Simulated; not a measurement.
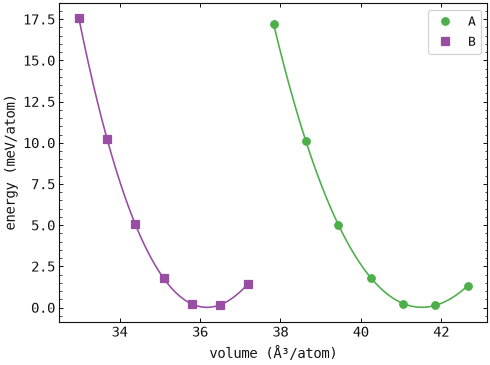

The figure compares two calculations of the energy against volume, each curve from its own zero. The first is for RbBr, space group Fm-3m (No. 225).

The cell holds 2 atoms.

How it was computed, with an electronic-structure code: all-electron LAPW DFT, no spin polarisation; energies at scaled volumes of the given cell, shape and fractions fixed, counted from the fit's minimum, third-order Birch-Murnaghan fit. Level: r2SCAN.

- k mesh: 7×7×7
- occupations: Fermi–Dirac
- smearing width: 0.05 eV
- potentials: all electron LAPW, scalar relativistic
- program settings: basis error eV/atom 0.001

In the second, Br is replaced by Cl on all its sites, which gives RbCl in the same structure.

Question: Which of A and B is the second calculation, and what did the change do?

Answer: B. The equilibrium volume falls from 41.52 to 36.17 Å³/atom (−13 %) and the bulk modulus rises from 14.0 to 16.7 GPa (+19 %).

V0 and the bulk modulus come from third-order Birch–Murnaghan fits.

Time and hardware: of two timed runs behind this (r2SCAN equation of state; inputs of 2 atoms), the shorter needed 39 s of wall time and the longer 47 s, on one thread of Arm Neoverse V1. The hosts were shared, so the times are rough. The program was a development build.
